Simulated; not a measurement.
System: TiSi$_{2}$.

```xyz
6
Lattice="2.9465 0.0000 0.0000 0.0000 3.3921 0.0000 0.0000 0.0000 8.3647" Properties=species:S:1:pos:R:3 pbc="T T T"
Ti    0.0000    0.0000    0.0000
Ti    1.4732    1.6961    4.1823
Si    0.0000    0.0000    2.7503
Si    1.4732    1.6961    6.9327
Si    0.0000    0.0000    5.6144
Si    1.4732    1.6961    1.4320
```

Space group Immm; a structure from a database of computed crystals, not necessarily the ambient phase; computed without spin polarisation.

All numbers below come from an electronic-structure code, DFT r2SCAN, scalar-relativistic, plane waves, PAW.

Q: What will maps of the valence pseudo-density and electron localisation function show?

A: Ti–Si (2.66 Å): the density is about 0.28 e/Å³ at the midpoint; the ELF peaks at about 0.75 in the valence shell of Si, 0.9 Å from its nucleus, and is about 0.40 at the midpoint.
Ti–Si (2.75 Å): ρ at the midpoint is about 0.28 e/Å³; the ELF peaks at about 0.75 in the valence shell of Si, 0.9 Å from its nucleus, and is about 0.45 at the midpoint.

Q: Metal or insulator at this level of theory?

A: It has no gap at the Fermi level in this calculation.

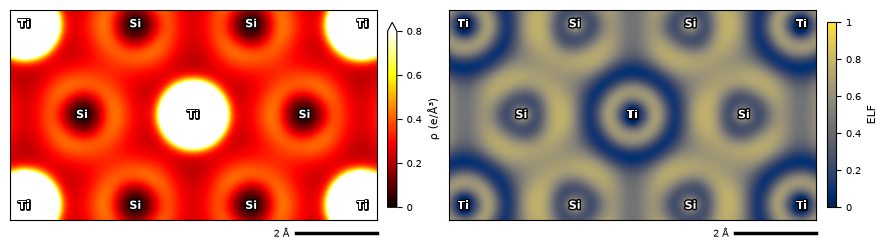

Computed valence pseudo-density and electron localisation function on the (11̄0) plane of the conventional cell, in this order. 

Cost: a run of the r2SCAN single point behind this (3 atoms in its input) took 45 s (wall time) on one thread of Intel Xeon Platinum 8488C (Sapphire Rapids), with a peak memory of 0.9 GiB. The command was `dft run input.yaml --threads 1 --pin off --max-ram 2560MiB --backend cpu --events-out ev --progress --plain --runs-dir out`. The host was shared, and the program was a development build.
